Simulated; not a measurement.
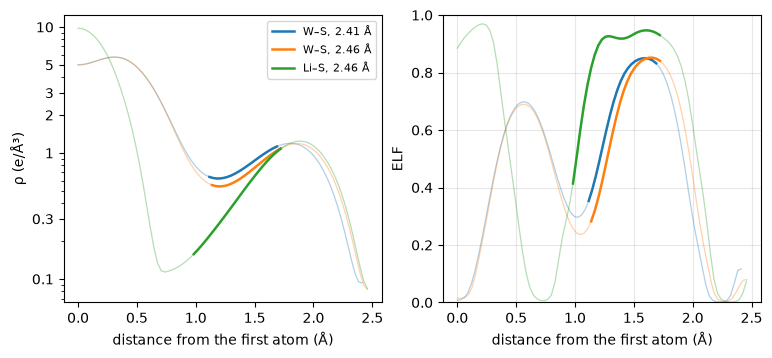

*LiW$_{4}$S$_{8}$ (cell charge +1, with a compensating background) (cell with a defect). Valence charge density (pseudo) and electron localisation function along straight lines between neighbouring atoms. Thin, pale parts lie inside the atomic spheres.*

PAW files of the earlier set (soft_1).

Method: DFT PBE, scalar-relativistic, plane waves, PAW.

Core electrons are frozen (PAW), and the valence fields are smoothed inside the atomic spheres.

Compare the contacts.

Answer. W–S (2.41 Å): ρ is about 0.63 e/Å³ halfway; the ELF peaks at about 0.85 in the valence shell of S, 0.8 Å from its nucleus, and is about 0.50 at the midpoint.
W–S (2.46 Å): the density is about 0.54 e/Å³ at the midpoint; the ELF peaks at about 0.85 in the valence shell of S, 0.8 Å from its nucleus, and is about 0.40 at the midpoint.
Li–S (2.46 Å): ρ at the midpoint is about 0.3 e/Å³; the ELF peaks at about 0.95 in the valence shell of S, 0.9 Å from its nucleus, and is about 0.90 at the midpoint.

Timing: the PBE relaxation behind this (13 atoms in its input) took 6.3 min of wall time on 4 threads of AMD EPYC 7R13 (Zen 3), with a peak memory of 1.1 GiB. The host was shared, so the time is rough. The program was a development build.
